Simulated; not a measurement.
# Single-point calculation, with input and output: BaO

System: BaO (2 atoms in the cell).
Method: DFT, PBEsol, plane waves, PAW.

The structure derives from an entry of the Crystallography Open Database.

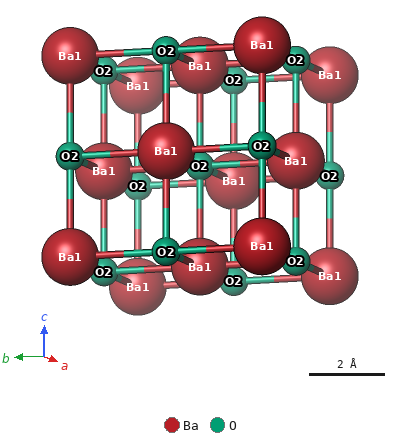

*The structure (ball-and-stick view of the cell 4 times as large as that of the calculation, set on its symmetry axes, seen at an oblique angle; atoms are numbered from 1 in the order of the input).*

**The input**
```yaml
crystal:
  lattice:
    - [0.0, 2.74518615492, 2.74518615492]
    - [2.74518615492, 0.0, 2.74518615492]
    - [2.74518615492, 2.74518615492, 0.0]
  atoms:
    - { symbol: Ba, position: [0.0, 0.0, 0.0] }
    - { symbol: O, position: [0.5, 0.5, 0.5] }
kpoints:
  mp_grid: { grid: [8, 8, 8] }
scf:
  OCCUPATIONS: { method: fixed }
  max_iter: 60
hamiltonian:
  xc: pbesol
  pseudopotentials: { kind: paw }
output:
  forces: true
  stress: true
  eigenvalues: true
  eigenstates:
    nscf_kmesh: { grid: [12, 12, 12] }
    de_dk: true
    e_range: [-9, 11.83938727213]
  optics:
    e_range: [0, 25]
    de: 0.2
    sigma: 0.2
    bands: { spectra_wanted_up_to: 25 }
    nscf_kmesh: { grid: [12, 12, 12] }
checkpoint:
  write: ck
  write_wavefunctions: false
```

Launched with:
```bash
dft run input.yaml --threads 1 --pin off --max-ram 3072MiB --backend cpu --events-out ev --progress --plain --runs-dir out
```

**What the program printed**
```
Error: YAML parse error: error: line 12 column 3: unknown field `OCCUPATIONS`, expected one of max_iter, algorithm, n_extra_bands, self_checks, convergence, lower_state_search, omitted_lower_state_checks, lower_solution_reach, mixing, occupations, eigensolver, initial_density, exx
  --> <input>:12:3
   |
10 |   mp_grid: { grid: [8, 8, 8] }
11 | scf:
12 |   OCCUPATIONS: { method: fixed }
   |   ^ unknown field `OCCUPATIONS`, expected one of max_iter, algorithm, n_extra_bands, self_checks, convergence, lower_state_search, omitted_lower_state_checks, lower_solution_reach, mixing, occupations, eigensolver, initial_density, exx
13 |   max_iter: 60
14 | hamiltonian:
   |
```

**Outcome**

```json
{"quantity": "outcome", "value": "refused by the program"}
{"quantity": "space group (tolerance 0.01 Å)", "value": "Fm-3m (225)"}
{"quantity": "hardware", "value": "1 thread of Arm Neoverse V2, 24 GiB of memory available, shared host"}
```

**What went wrong**

This input holds a deliberate fault: a misspelt key (`scf.occupations`). The program refused the input: “YAML parse error: error: line 12 column 3: unknown field `OCCUPATIONS`, expected one of max_iter, algorithm, n_extra_bands, self_checks, convergence, lower_state_search, omitted_lower_state_checks, lower_solution_reach, mixing, occupations, eigensolver, initial_density, exx --> <input>:12:3 | 10 | mp_grid: { grid: [8, …”

Timing: the run behind this (2 atoms in its input) lasted 0.02 s of wall time on one thread of Arm Neoverse V2. The machine was shared with other jobs. The program was a development build.
